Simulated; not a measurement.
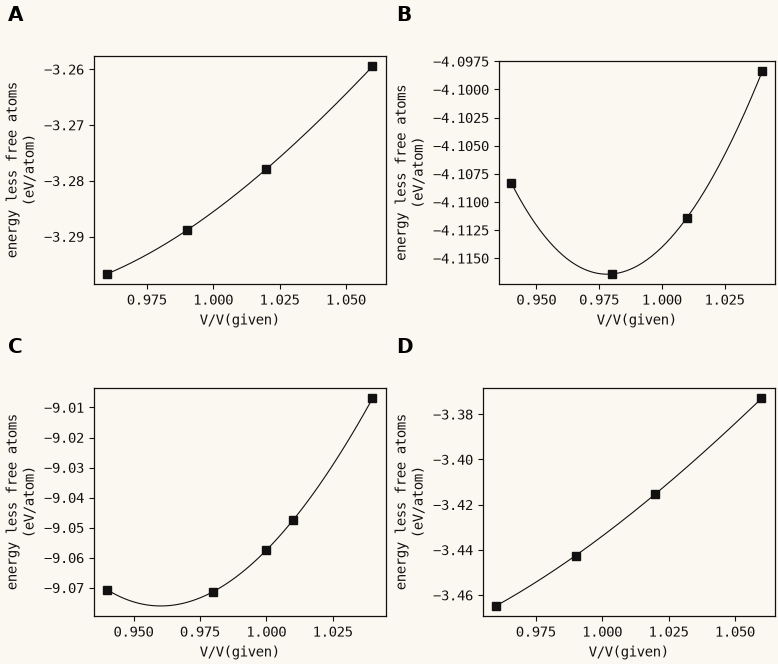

Each panel shows the energy less free atoms against V/V(given) for one of these solids: CuI, P6_3mc (No. 186), 28.5 Å³/atom; K₂Se, Fm-3m (No. 225), 37.7 Å³/atom; Se, P3_121 (No. 152), 27.3 Å³/atom; TiRh₃, Pm-3m (No. 221), 14.0 Å³/atom.

Method: periodic Kohn-Sham DFT of a crystal at fixed atoms, scaled to the stated factor times the given cell; pressure positive in compression, energy less spherical unpolarised free atoms. Level: LDA.

> Which panel belongs to which solid?

A is K₂Se (energy less free atoms from −3.2967 eV/atom to −3.2595 eV/atom); B is Se (energy less free atoms from −4.1164 eV/atom to −4.0984 eV/atom); C is TiRh₃ (energy less free atoms from −9.0713 eV/atom to −9.0070 eV/atom, V0 13.4 Å³/atom, B0 280 GPa); D is CuI (energy less free atoms from −3.4648 eV/atom to −3.3730 eV/atom).

For CuI, limits of the calculation: no spin-orbit coupling on heavy atoms; the volumes run don't bracket the minimum of the energy, so any equilibrium value is extrapolated; the atomic fractions, and in a volume scan the shape, are frozen while scaling, which makes layered, chain and framework solids too stiff.

For K₂Se, limits of the calculation: the volumes run don't bracket the minimum of the energy, so any equilibrium value is extrapolated.

For Se, limits of the calculation: the atomic fractions, and in a volume scan the shape, are frozen while scaling, which makes layered, chain and framework solids too stiff.

Time and hardware: 16 timed runs behind this (inputs of 3 to 4 atoms) took 8.8 s to 2.8 min of wall time each (median 81 s), on one thread of Arm Neoverse V1 or Arm Neoverse V2. Launch command: `dft run input.yaml --threads 1 --pin off --max-ram 4096MiB --backend cpu --events-out ev --progress --plain --runs-dir out`. The hosts were shared, so the times are rough. The program was a development build.
